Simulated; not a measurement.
Zr₉TiO₂₀ (cell charge −1, with a compensating background) (cell with a defect)

The calculation's input:

```
crystal:
  lattice:
    - [-2.0155992981, -6.0467978943, -5.3802048056]
    - [6.0467978943, -2.0155992981, 5.3802048056]
    - [-6.0467978943, 2.0155992981, 5.3802048056]
  atoms:
    - { symbol: Ti, position: [0.3987063614, 0.5998354235, 0.7985641305], spin: 3.0 }
    - { symbol: Zr, position: [0.2027761603, 0.8004807452, 0.4029893947] }
    - { symbol: Zr, position: [-0.0048213397, -0.0047480027, -0.0014797852] }
    - { symbol: Zr, position: [0.5945807525, 0.3998520354, 0.195431635] }
    - { symbol: Zr, position: [0.8021034085, 0.2028511748, 0.5979020711] }
    - { symbol: Zr, position: [0.4988255312, 0.2560959798, 0.7513276172] }
    - { symbol: Zr, position: [0.2984205403, 0.4518925787, 0.3549061178] }
    - { symbol: Zr, position: [0.1025696875, 0.646947961, 0.9463330702] }
    - { symbol: Zr, position: [0.6948339908, 0.0434266398, 0.1423646035] }
    - { symbol: Zr, position: [0.8986527304, 0.8496005675, 0.54872868] }
    - { symbol: O, position: [0.398721659, 0.4069641448, 0.6059951298] }
    - { symbol: O, position: [0.2006509824, 0.5984323665, 0.1980278843] }
    - { symbol: O, position: [0.0016374483, 0.7982380292, 0.797590674] }
    - { symbol: O, position: [0.5964925829, 0.1967263825, 0.995505956] }
    - { symbol: O, position: [0.795847621, 0.9955488608, 0.3945106491] }
    - { symbol: O, position: [0.7989888734, 0.4027766876, 0.7998597642] }
    - { symbol: O, position: [0.5984206469, 0.6008570029, 0.4027352099] }
    - { symbol: O, position: [0.3987435661, 0.792286137, -0.0083960548] }
    - { symbol: O, position: [-0.0017529243, 0.2003227866, 0.2015629445] }
    - { symbol: O, position: [0.1987910137, 0.0039422123, 0.600041617] }
    - { symbol: O, position: [0.4980637997, 0.4528015424, 0.9522083235] }
    - { symbol: O, position: [0.2992461152, 0.6536433747, 0.5526375372] }
    - { symbol: O, position: [0.1017117595, 0.8497140917, 0.1497005755] }
    - { symbol: O, position: [0.6955927937, 0.2474368242, 0.3457915029] }
    - { symbol: O, position: [0.8985570327, 0.0497520335, 0.7489727765] }
    - { symbol: O, position: [0.4994732635, 0.052533024, 0.5486213343] }
    - { symbol: O, position: [0.2978550097, 0.2486754509, 0.1509664169] }
    - { symbol: O, position: [0.0984391761, 0.4461324672, 0.7447892129] }
    - { symbol: O, position: [0.6988540083, 0.8457538504, 0.9455355042] }
    - { symbol: O, position: [0.8987188822, 0.649350282, 0.3485918445] }
  host:
    lattice:
      - [-2.0155992981, 2.0155992981, 5.3802048056]
      - [2.0155992981, -2.0155992981, 5.3802048056]
      - [2.0155992981, 2.0155992981, -5.3802048056]
    atoms:
      - { symbol: Zr, position: [0.0, 0.0, 0.0] }
      - { symbol: Zr, position: [0.75, 0.25, 0.5] }
      - { symbol: O, position: [0.7988187034, 0.7988187034, 0.0] }
      - { symbol: O, position: [0.2011812966, 0.2011812966, 0.0] }
      - { symbol: O, position: [0.9511812966, 0.4511812966, 0.5] }
      - { symbol: O, position: [0.5488187034, 0.0488187034, 0.5] }
total_charge: -1
basis:
  ecutwfc: 420
  xc_grid: 2
kpoints:
  mp_grid: { grid: [2, 2, 2], shift: [0.5, 0.5, 0.5] }
hamiltonian:
  xc: pbe
scf:
  occupations: { method: gaussian, width: 0.01 }
output:
  forces: true
  stress: false
  eigenvalues: true
  populations: true
  charged_corrections:
    defect_position: [0.4, 0.6, 0.8]
    epsilon: [[18.1445, 0.0, 0.0], [0.0, 18.1445, 0.0], [0.0, 0.0, 14.8042]]
  write_density: true
  write_potential: true
  elf: true
  volumetric_format: npy
magnetization:
  spin_polarized: true
relax:
  adjacent_minimum: "off"
  f_tol: 0.025
  max_steps: 45
```

Command:

```sh
dft run input.yaml --threads 4 --pin off --max-ram 10240MiB --backend cpu --events-out ev --progress --plain --runs-dir out
```

Spin-polarised.

Theory: DFT PBE, scalar-relativistic, plane waves, PAW.

Core electrons are frozen (PAW), and the valence fields are smoothed inside the atomic spheres.

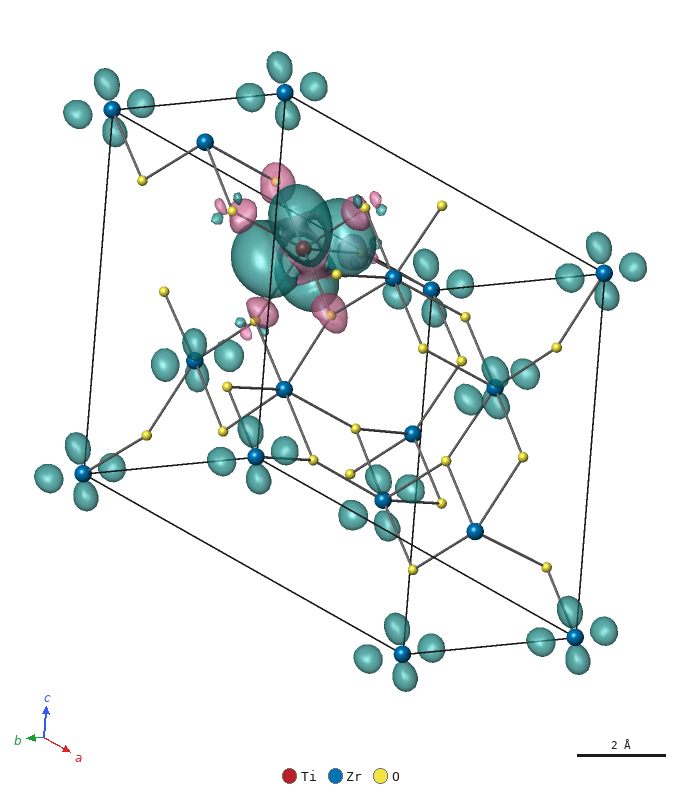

Figure 1. Isosurfaces of the spin density (up minus down) at +0.008 (teal) and −0.008 e/Å³ (pink), seen at an oblique angle. Sticks mark near contacts.

Question: Describe the spin distribution.

Answer: The spin density sits on Ti: +0.6 μB in one cell of 30 atoms: a single local moment. The cell of the calculation (30 atoms) carries 1.0 μB of net spin moment.

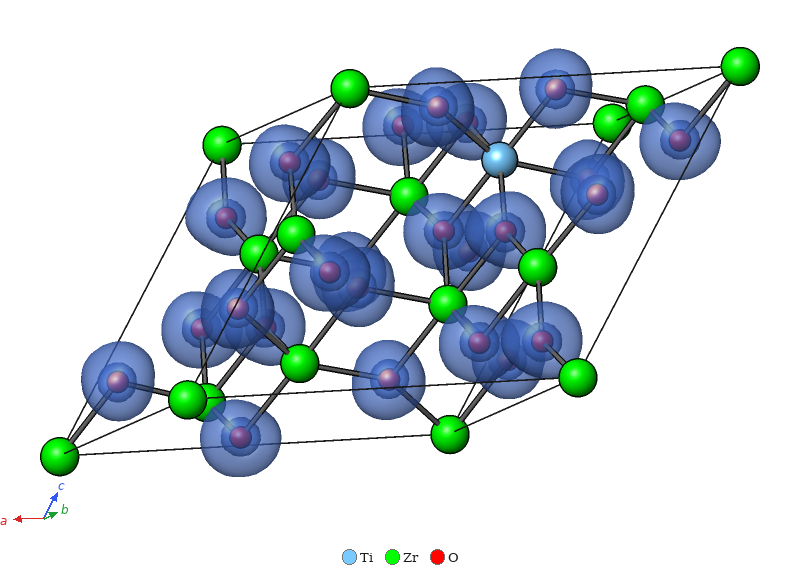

Figure 2. Isosurface of the ELF at 0.75 (blue), seen at an oblique angle. Only the valence region is drawn (cores and ρ < 0.01 e/Å³ removed). Sticks mark near contacts.

Question: Where are the electrons localised?

Answer: At this value the surface marks out 20 regions wrapped around O (the valence shell of each), counted in one cell of 30 atoms. Regions shared between cells count once.


Zr–O (2.05 Å): the ELF peaks at about 0.80 in the valence shell of O, 0.6 Å from its nucleus, and drops to about 0.25 between the two atoms: no shared electron pair shows on this line. Ti–O (2.07 Å): the ELF peaks at about 0.85 in the valence shell of O, 0.6 Å from its nucleus, and is about 0.15 at the midpoint: no localised pair shows between them.

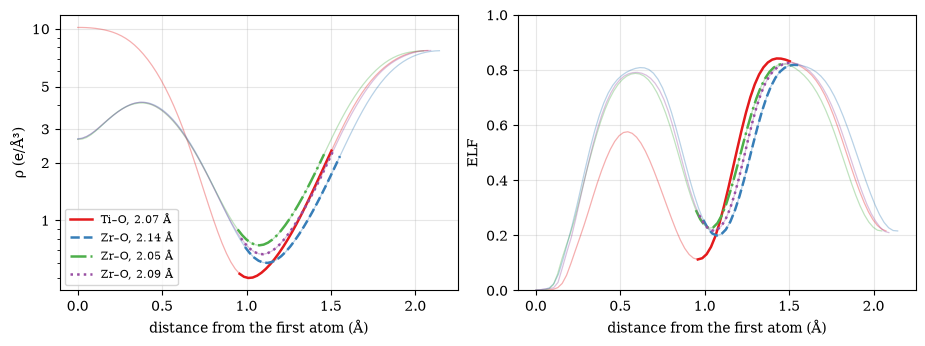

Figure 3. Valence charge density (pseudo) and ELF along straight lines between neighbouring atoms. Thin, pale parts lie inside the atomic spheres.

Question: What can be read from the curves?

Answer: Ti–O (2.07 Å): the density is about 0.5 e/Å³ at the midpoint; the ELF peaks at about 0.85 in the valence shell of O, 0.6 Å from its nucleus, and is about 0.15 at the midpoint (no localised pair shows between them).
Zr–O (2.14 Å): ρ at the midpoint is about 0.62 e/Å³; the ELF peaks at about 0.80 in the valence shell of O, 0.6 Å from its nucleus, and drops to about 0.20 between the two atoms; no localised pair shows between them.
Zr–O (2.05 Å): ρ is about 0.76 e/Å³ halfway; the ELF peaks at about 0.80 in the valence shell of O, 0.6 Å from its nucleus, and drops to about 0.25 between the two atoms; no localised pair shows between them.
Zr–O (2.09 Å): the density is about 0.68 e/Å³ at the midpoint; the ELF peaks at about 0.85 in the valence shell of O, 0.6 Å from its nucleus, and drops to about 0.20 between the two atoms; no localised pair shows between them.

Run time: the PBE relaxation behind this (30 atoms in its input) took 26 s (wall time) on 4 threads of Intel Xeon 6975P-C (Granite Rapids), with a peak memory of 1.8 GiB. The machine was shared, so the time is rough. The program was a development build.
